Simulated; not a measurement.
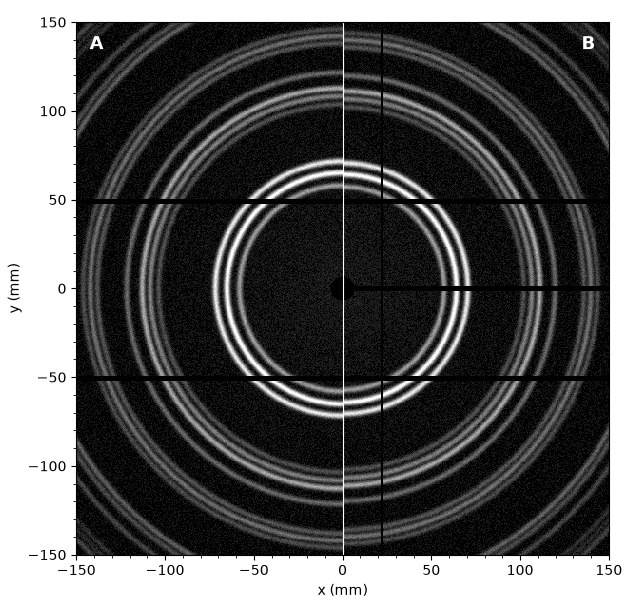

Simulated X-ray powder rings on a flat area detector normal to the beam: λ = 0.4959 Å, sample-to-detector distance 290 mm, axes in mm from the beam centre, for a fine-grained powder without texture. Kinematic intensities with B = 1.0 Å² for all atoms, without absorption; brightness goes as intensity to the power 0.5, clipped at the top, with counting noise. Reflections closer than the ring width show as one ring. The left and right halves show two different samples, each scaled to its strongest ring.

Both are W in Pm-3n, with cells of different size. Origins: A, the input geometry of an electronic-structure calculation (not necessarily at equilibrium); B, the geometry relaxed with the program, DFT, RPBE, plane waves (420 eV) with PAW, scalar-relativistic.

Question: Which half has the larger cell, and by how much?

Answer: Half B: the volume of B is 4.1 % larger than that of A, and a larger cell draws the rings inwards on average.
A: a = 5.032 Å, b = 5.032 Å, c = 5.032 Å, α = 90.00°, β = 90.00°, γ = 90.00°; 200 at 58.0 mm (d = 2.52 Å), 210 at 65.1 mm (d = 2.25 Å), 211 at 71.6 mm (d = 2.05 Å), 222 at 103.6 mm (d = 1.452 Å).
B: a = 5.099 Å, b = 5.099 Å, c = 5.099 Å, α = 90.00°, β = 90.00°, γ = 90.00°; 200 at 57.2 mm (d = 2.55 Å), 210 at 64.2 mm (d = 2.28 Å), 211 at 70.6 mm (d = 2.08 Å), 222 at 102.1 mm (d = 1.472 Å).

Of two timed runs behind this (inputs of 8 atoms), the shorter needed 3 s of wall time and the longer 14 s, on 4 threads of Intel Xeon Platinum 8259CL (Skylake/Cascade Lake). Among them: RPBE relaxation, 14 s. Launch command: `dft run input.yaml --threads 4 --pin off --max-ram 8192MiB --backend cpu --events-out ev --progress --plain --runs-dir out`. The hosts were shared, and the program was a development build.
